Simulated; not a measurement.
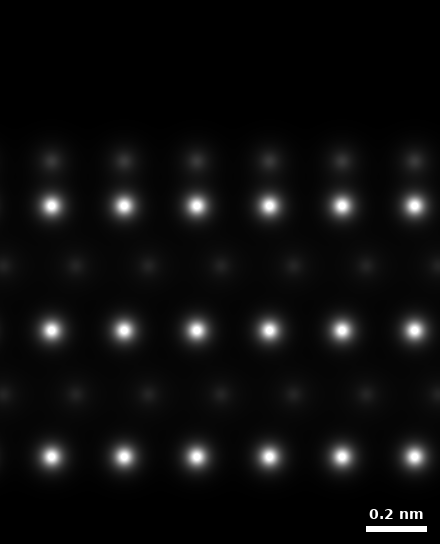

Cross-section of a (001) slab of LiPd (P-6m2) with overall composition Li2BPd3, seen along a direction in its plane, the normal pointing up. Computed as the sum of neutral-atom potentials (tabulated electron scattering factors, B = 0.5 Å²) projected along the beam and smoothed by 0.25 Å; brighter is more positive. Structure used: coordinates from a relaxation in a fixed cell under constraints with DFT PBE, scalar-relativistic, plane waves, PAW.

How many atomic planes does the slab have, and what do they hold from top to bottom?

Answer. 6 planes (atoms within 0.35 Å in height count as one plane):

| plane | content | depth below the top plane (Å) |
| --- | --- | --- |
| 1 | B | 0.0 |
| 2 | Pd | 1.5 |
| 3 | Li | 3.5 |
| 4 | Pd | 5.6 |
| 5 | Li | 7.8 |
| 6 | Pd | 9.9 |

How thick is it, and how does it end on either side?

Answer. The outermost planes are 9.9 Å apart. The upper face ends in B and the lower in Pd, so the sequence of planes is different from the two sides.

Run time: the PBE relaxation behind this (6 atoms in its input) took 2.2 min on one thread (processor not recorded). The program was a development build.
